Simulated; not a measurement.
Consider ZnInGaO4.

Space group R3m. The cell comes from a database of computed structures, not from a measurement.

```cif
data_structure
_symmetry_space_group_name_H-M 'P 1'
_symmetry_Int_Tables_number 1
_cell_length_a 3.3607
_cell_length_b 3.3607
_cell_length_c 26.1402
_cell_angle_alpha 90.000
_cell_angle_beta 90.000
_cell_angle_gamma 120.000
_cell_volume 255.67
loop_
_atom_site_label
_atom_site_type_symbol
_atom_site_fract_x
_atom_site_fract_y
_atom_site_fract_z
_atom_site_occupancy
Zn1 Zn 0.66667 0.33333 0.55172 1
Zn2 Zn 0.33333 0.66667 0.88505 1
Zn3 Zn 0.00000 0.00000 0.21838 1
In1 In 0.66667 0.33333 0.33610 1
In2 In 0.33333 0.66667 0.66943 1
In3 In 0.00000 0.00000 0.00277 1
Ga1 Ga 0.00000 0.00000 0.78703 1
Ga2 Ga 0.66667 0.33333 0.12037 1
Ga3 Ga 0.33333 0.66667 0.45370 1
O1 O 0.66667 0.33333 0.62848 1
O2 O 0.33333 0.66667 0.96181 1
O3 O 0.00000 0.00000 0.29514 1
O4 O 0.00000 0.00000 0.71136 1
O5 O 0.66667 0.33333 0.04469 1
O6 O 0.33333 0.66667 0.37802 1
O7 O 0.66667 0.33333 0.45505 1
O8 O 0.33333 0.66667 0.78838 1
O9 O 0.00000 0.00000 0.12172 1
O10 O 0.00000 0.00000 0.86360 1
O11 O 0.66667 0.33333 0.19693 1
O12 O 0.33333 0.66667 0.53027 1
```

All numbers below come from an electronic-structure code, DFT PBE, scalar-relativistic, plane waves, PAW.

Question: How does the converged density differ from a superposition of free atoms?

Answer: Ga–O (1.94 Å): Δρ is +0.07 e/Å³ at the midpoint (close to a masked core, so read it with care).
- O–Zn (2.01 Å): Δρ is +0.04 e/Å³ at the midpoint (close to a masked core, so read it with care).
- In–O (2.22 Å): Δρ is +0.014 e/Å³ at the midpoint (close to a masked core, so read it with care).
- In–In (3.36 Å): Δρ is −0.019 e/Å³ at the midpoint.
- Over the whole cell, outside the masked cores, the largest gain lies at the edge of the masked core of O, and the largest loss lies at the edge of the masked core of Ga.
- In all about 0.30 e an atom is rearranged against the free atoms.
- Bader charges: Zn +1.25, In +1.84, Ga +1.87 and O −1.24 e.

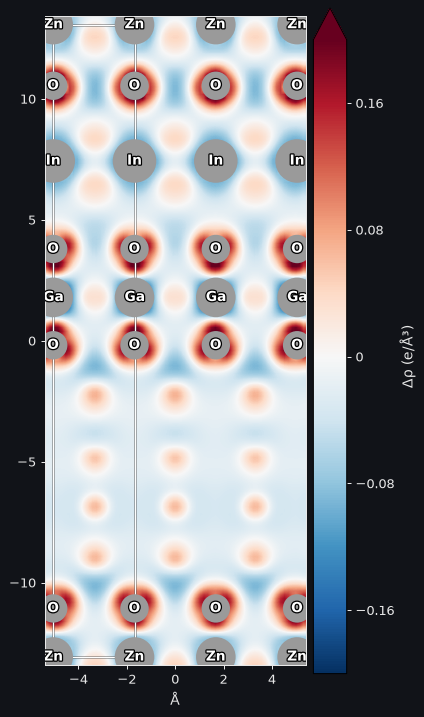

Computed deformation density: a map on the (100) plane of the conventional cell, with grey discs over the atomic cores.

Cores are masked to 0.8 Å (Zn), 0.9 Å (In), 0.8 Å (Ga) and 0.6 Å (O).

The plotted fields are those of the smooth pseudo-waves, so they aren't physical inside the PAW spheres.

Time and hardware: the run behind this (7 atoms in its input) took 92 s on 2 threads of Intel Xeon Platinum 8259CL (Skylake/Cascade Lake), with a peak memory of 0.95 GiB. Command: `dft run input.yaml --threads 2 --pin off --max-ram 4096MiB --backend cpu --events-out ev --progress --plain --runs-dir out`. The host was shared, so the time is rough. The program was a development build.
